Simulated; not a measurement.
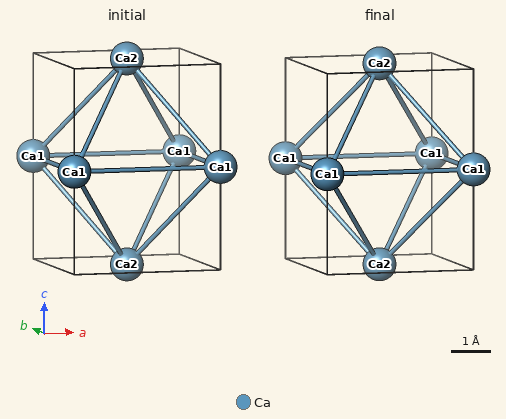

The structure of crystalline Ca (set up in Immm) before (left) and after (right) a relaxation, at one scale.

A ball-and-stick model of the cell of the calculation, seen slightly off an axis.

Case: uniaxial strain along a of +3.0 %; b, c and atoms relaxed.

Theory: DFT PBEsol, scalar-relativistic, plane waves, PAW.

Input
```yaml
crystal:
  lattice:
    - [3.9721278117, 0.0, 0.0]
    - [0.0, 3.8286482882, 0.0]
    - [0.0, 0.0, 5.4074448173]
  atoms:
    - { symbol: Ca, position: [0.0, 0.0, 0.5] }
    - { symbol: Ca, position: [0.5, 0.5, 0.0] }
basis:
  ecutwfc: 420
kpoints:
  mp_grid: { grid: [12, 12, 8] }
hamiltonian:
  xc: pbesol
scf:
  occupations: { method: gaussian, width: 0.1 }
output:
  forces: true
  stress: true
  eigenvalues: true
relax:
  adjacent_minimum: "off"
  f_tol: 0.008
  max_steps: 40
  cell: { stress_tol: 0.015, fix: [a, angles] }
```

### Describe what moved and what it gained.

After 3 accepted moves (4 points after the start) the energy has fallen by 2.3 meV per cell of the calculation. All forces vanish by symmetry, so only the cell relaxes. The pressure goes from −0.24 to −0.15 GPa. The SCF was repeated once at an unchanged geometry on a basis and grid sized afresh for the cell, which shifted the energy by less than 0.05 meV per cell of the calculation at most. No atom moves by more than 0.005 Å relative to the cell. The volume changes by −0.6 %, with a unchanged at 3.972 Å, b 3.829 → 3.901 Å (+1.9 %), c 5.407 → 5.276 Å (−2.4 %). Among the contacts that change: Ca1–Ca1 3.829 → 3.901 Å, Ca1–Ca2 3.863 → 3.835 Å. The space group stays Immm (No. 71).

Timing: the PBEsol cell relaxation behind this (2 atoms in its input) needed 62 s (wall time) on one thread (processor not recorded). The program was a development build.
